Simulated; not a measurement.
**What a change does: single-point calculation on Mo**

System: Mo (P4/nmm, 2 atoms in the cell).
Method of run 1: DFT PBE, scalar-relativistic, plane waves, PAW, no spin polarisation.

The structure derives from an entry of the Crystallography Open Database. Text and figures count atoms from 1; the logs count them from 0 in places.

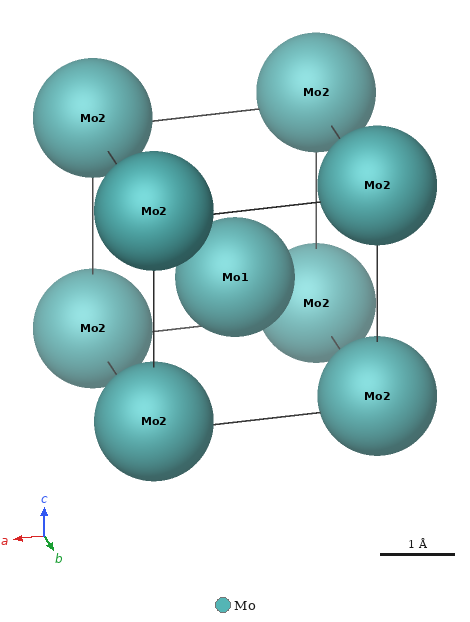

The structure (spheres-only view of the cell of the calculation, set on other vectors, seen at an oblique angle; atoms are numbered from 1 in the order of the input).

### Input, run 1
```yaml
crystal:
  lattice:
    - [0.0, -3.142, 0.0]
    - [-3.142, 0.0, 0.0]
    - [0.0, 0.0, -3.142]
  atoms:
    - { symbol: Mo, position: [0.5, 0.5, 0.5477402928] }
    - { symbol: Mo, position: [0.0, 0.0, -0.0477402928] }
basis:
  ecutwfc: 420
kpoints:
  mp_grid: { grid: [16, 16, 16] }
hamiltonian:
  xc: pbe
scf:
  occupations: { method: gaussian, width: 0.15 }
output:
  forces: true
  stress: true
  eigenvalues: true
  write_density: true
  write_potential: true
  elf: true
  volumetric_format: npy
```

Command:
```bash
dft run input.yaml --threads 2 --pin off --max-ram 5120MiB --backend cpu --events-out ev --progress --plain --runs-dir out
```

Hardware: 2 threads of Intel Xeon @ 2.50GHz (Skylake/Cascade Lake), 192 GiB of memory available, shared host.

### Output, shortened to warnings, some set-up lines, iterations and results (run 1)
```
Basis set: ecut = 420 eV, 619 PW (Γ), exchange–correlation on 48×48×48 points (8 copies of the dense FFT grid, shifted against one another)
Symmetry: 16 space group operations
k-points: 405 of 4096
Initial density: superposition of atomic densities (neutral atoms: chi_scale 0, normalization atom), corrected by the library's trained network
[...]
SCF iter   1: F=—  HF=-9911.719182 eV  |F-HF|=—  |Δ(HF+E_count)|=         —  Δρ=3.39e-3  dr2=1.34e-3  ethr=1.77e-3  ⟨swp⟩=5.1  Hψ=32413  notcnv=0
SCF iter   2: F=—  HF=-9911.718827 eV  |F-HF|=—  |Δ(HF+E_count)|=   3.55e-4  Δρ=1.84e-3  dr2=3.92e-4  ethr=4.80e-6  ⟨swp⟩=2.3  Hψ=13933  notcnv=0
SCF iter   3: F=—  HF=-9911.718856 eV  |F-HF|=—  |Δ(HF+E_count)|=   2.90e-5  Δρ=2.77e-4  dr2=1.73e-5  ethr=1.40e-6  ⟨swp⟩=2.7  Hψ=13167  notcnv=0
SCF iter   4: F=—  HF=-9911.718855 eV  |F-HF|=—  |Δ(HF+E_count)|=   1.11e-6  Δρ=6.87e-5  dr2=6.92e-7  ethr=6.18e-8  ⟨swp⟩=2.0  Hψ=12091  notcnv=0
SCF iter   5: F=-9911.718855 eV  HF=-9911.718855 eV  |F-HF|=2.27e-8  |Δ(HF+E_count)|=   1.24e-7  Δρ=1.70e-5  dr2=6.18e-8  ethr=2.47e-9  ⟨swp⟩=2.0  Hψ=9740  notcnv=0
SCF iter   6: F=-9911.718855 eV  HF=-9911.718855 eV  |F-HF|=9.23e-9  |Δ(HF+E_count)|=  3.06e-10  Δρ=5.28e-6  dr2=1.16e-8  ethr=2.21e-10  ⟨swp⟩=5.3  Hψ=42526  notcnv=0
SCF 1 converged in 6 iterations: F = -9911.718855 eV  dr2 = 1.16e-8
SCF converged after 6 iterations
Free energy (F): -9911.718855 eV
Harris-Foulkes:  -9911.718855 eV  (|F-HF|=9.23e-9)
Internal energy: -9911.706969 eV  (E = F + TS)
E sigma→0 (E₀):  -9911.712912 eV
Entropy (-TS):   -0.011886 eV (-5.943 meV/atom)
Fermi energy:    21.079604 eV
--- Per-component energies (eV) ---
  E_band       = -104.112737
  E_kinetic    = 885.468711
  E_local      = -1592.771356  (includes V_loc(G=0)·N_el)
  E_nonlocal   = 286.671360
  E_hartree    = 532.343878
  E_xc         = -367.997316
  E_vxc        = -459.403007  (∫ρ·V_xc dr)
  E_paw        = -6403.137698  (= ΣΔE_a)
  E_vpaw       = -288.764364  (= ΣTr[D̂ρ^β])
  E_aug_tail   = 0.000081  (compensation charges beyond the density's cutoff)
  E_ewald      = -3252.284629
  E_smearing   = -0.011886  (= −TS)
  E_closure    = 0.000000  (closes the sum)
  Σ components = -9911.718855   (vs F -9911.718855, Δ=0.00e0)
--- Forces (eV/Å), atoms counted from 1 ---
  atom   1  Mo     0.00000000     0.00000000     2.38988213
  atom   2  Mo     0.00000000     0.00000000    -2.38988213
  max |Σ_I F_I| component: 0.00e0 eV/Å
--- Stress (GPa, compression-positive) ---
       12.245946       0.000000       0.000000
        0.000000      12.245946       0.000000
        0.000000       0.000000       9.335802
  P = ⅓ Tr σ = 11.2759 GPa (112.759 kbar)
```

For run 2 the input was changed thus:
```diff
-    - { symbol: Mo, position: [0.5, 0.5, 0.5477402928] }
-    - { symbol: Mo, position: [0.0, 0.0, -0.0477402928] }
+    - { symbol: Mo, position: [0.5, 0.5, 0.4880649268] }
+    - { symbol: Mo, position: [0.0, 0.0, 0.0119350732] }
```

What does this change do to the results?

With the same functional and potentials, run 2 lies 153.8 meV per atom lower. The pressure goes from 11.28 to 5.20 GPa. The largest force goes from 2.390 to 0.423 eV/Å. The number of SCF iterations is the same.

### Output, shortened to warnings, some set-up lines, iterations and results (run 2)
```
Basis set: ecut = 420 eV, 619 PW (Γ), exchange–correlation on 48×48×48 points (8 copies of the dense FFT grid, shifted against one another)
Symmetry: 16 space group operations
k-points: 405 of 4096
Initial density: superposition of atomic densities (neutral atoms: chi_scale 0, normalization atom), corrected by the library's trained network
[...]
SCF iter   1: F=—  HF=-9912.026545 eV  |F-HF|=—  |Δ(HF+E_count)|=         —  Δρ=2.51e-3  dr2=9.36e-4  ethr=1.77e-3  ⟨swp⟩=5.1  Hψ=31972  notcnv=0
SCF iter   2: F=—  HF=-9912.026510 eV  |F-HF|=—  |Δ(HF+E_count)|=   3.55e-5  Δρ=1.53e-3  dr2=3.49e-4  ethr=3.34e-6  ⟨swp⟩=2.1  Hψ=13757  notcnv=0
SCF iter   3: F=—  HF=-9912.026522 eV  |F-HF|=—  |Δ(HF+E_count)|=   1.21e-5  Δρ=3.97e-4  dr2=3.97e-5  ethr=1.25e-6  ⟨swp⟩=2.3  Hψ=13064  notcnv=0
SCF iter   4: F=—  HF=-9912.026510 eV  |F-HF|=—  |Δ(HF+E_count)|=   1.19e-5  Δρ=1.49e-4  dr2=2.70e-6  ethr=1.42e-7  ⟨swp⟩=3.0  Hψ=13038  notcnv=0
SCF iter   5: F=—  HF=-9912.026511 eV  |F-HF|=—  |Δ(HF+E_count)|=   7.22e-7  Δρ=3.64e-5  dr2=5.08e-7  ethr=9.65e-9  ⟨swp⟩=2.0  Hψ=12962  notcnv=0
SCF iter   6: F=-9912.026511 eV  HF=-9912.026511 eV  |F-HF|=7.36e-8  |Δ(HF+E_count)|=   1.27e-7  Δρ=1.93e-5  dr2=8.73e-8  ethr=3.57e-10  ⟨swp⟩=8.2  Hψ=42433  notcnv=0
SCF 1 converged in 6 iterations: F = -9912.026511 eV  dr2 = 8.73e-8
SCF converged after 6 iterations
Free energy (F): -9912.026511 eV
Harris-Foulkes:  -9912.026511 eV  (|F-HF|=7.36e-8)
Internal energy: -9912.012845 eV  (E = F + TS)
E sigma→0 (E₀):  -9912.019678 eV
Entropy (-TS):   -0.013666 eV (-6.833 meV/atom)
Fermi energy:    21.273137 eV
--- Per-component energies (eV) ---
  E_band       = -104.403423
  E_kinetic    = 883.058284
  E_local      = -1558.816840  (includes V_loc(G=0)·N_el)
  E_nonlocal   = 285.427884
  E_hartree    = 516.354756
  E_xc         = -367.559485
  E_vxc        = -458.806465  (∫ρ·V_xc dr)
  E_paw        = -6402.572601  (= ΣΔE_a)
  E_vpaw       = -287.964565  (= ΣTr[D̂ρ^β])
  E_aug_tail   = 0.000081  (compensation charges beyond the density's cutoff)
  E_ewald      = -3267.904923
  E_smearing   = -0.013666  (= −TS)
  E_closure    = 0.000000  (closes the sum)
  Σ components = -9912.026511   (vs F -9912.026511, Δ=0.00e0)
--- Forces (eV/Å), atoms counted from 1 ---
  atom   1  Mo     0.00000000     0.00000000    -0.42289308
  atom   2  Mo     0.00000000     0.00000000     0.42289308
  max |Σ_I F_I| component: 5.55e-17 eV/Å
--- Stress (GPa, compression-positive) ---
        5.165947       0.000000       0.000000
        0.000000       5.165947       0.000000
        0.000000       0.000000       5.257157
  P = ⅓ Tr σ = 5.1964 GPa (51.964 kbar)
```

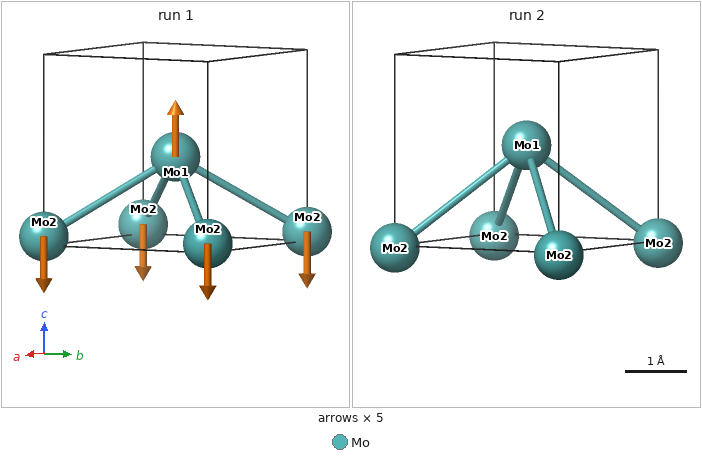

The two input geometries at one scale (ball-and-stick view of the cell of the calculation, set on other vectors, seen at an oblique angle). The orange arrows on the first give the shifts of the atoms relative to the cell, with their mean removed, magnified 5 times. The largest moves, 0.19 Å, are those of Mo1 and Mo2. (The mean shift of all atoms is removed.) The lattice vectors keep their values. Among the contacts that change: Mo1–Mo2 2.905 → 2.678 Å.

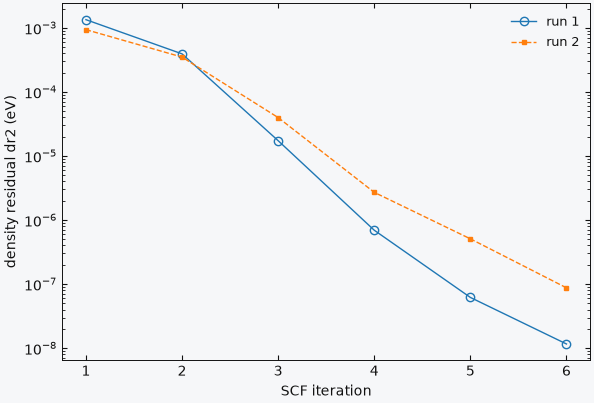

Convergence of the two runs: density residual dr2 against the SCF iteration. Run 1 takes 6 iterations in all, and run 2 takes 6.

### The two runs side by side

| quantity | run 1 | run 2 |
| --- | --- | --- |
| outcome | converged | converged |
| free energy per atom (eV) | −4955.8594 | −4956.0133 |
| energy per atom, smearing taken to zero (eV) | −4955.8565 | −4956.0098 |
| gap on the mesh (eV) | 0.00 | 0.00 |
| pressure (GPa) | 11.28 | 5.20 |
| largest force (eV/Å) | 2.390 | 0.423 |
| SCF iterations | 6 | 6 |
| irreducible k-points | 405 | 405 |
| plane waves at Γ | 619 | 619 |
| wall time (shared host) | 14 s | 11 s |

For run 1: The cell is under a pressure of 11.3 GPa at this level, so it is not at its volume of zero pressure. For run 2: The cell is under a pressure of 5.2 GPa at this level, so it is not at its volume of zero pressure.
